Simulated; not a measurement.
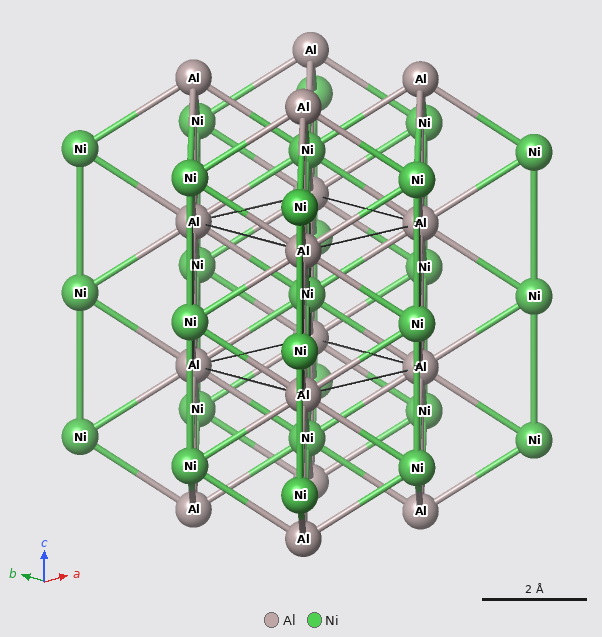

Ball-and-stick representation of a periodic structure, projected from a general direction. One conventional unit cell is framed, with atoms on its boundary repeated. The bonded neighbours beyond the faces are included. Cell: a = 3.111 Å, b = 3.111 Å, c = 2.881 Å, α = 90.00°, β = 90.00°, γ = 90.00°.

The structure is one of AlNi. Space group: P4/mmm (No. 123). Lattice: primitive tetragonal. In the cell are 1 Al, 1 Ni, which makes 1 formula unit. The neighbours of Al are eight Ni and two Al (about 2.6 Å to Ni, 2.9 Å to Al). The Ni atoms are each bonded to eight Al and two Ni (about 2.6 Å to Al, 2.9 Å to Ni). The bonds build a three-dimensional framework.

Source of the structure: a structure as deposited in the Crystallography Open Database. The cell was then strained or its atoms displaced on purpose. It was run through an electronic-structure code as a DFT input.

At this level of theory the cell isn't at rest (stretched, at -16 GPa), so its distances can differ from those at equilibrium, the more so the softer the solid.

Time and hardware: the PBE single point behind this (2 atoms in its input) needed 8.3 s (wall time) on one thread (processor not recorded). The program was a development build.
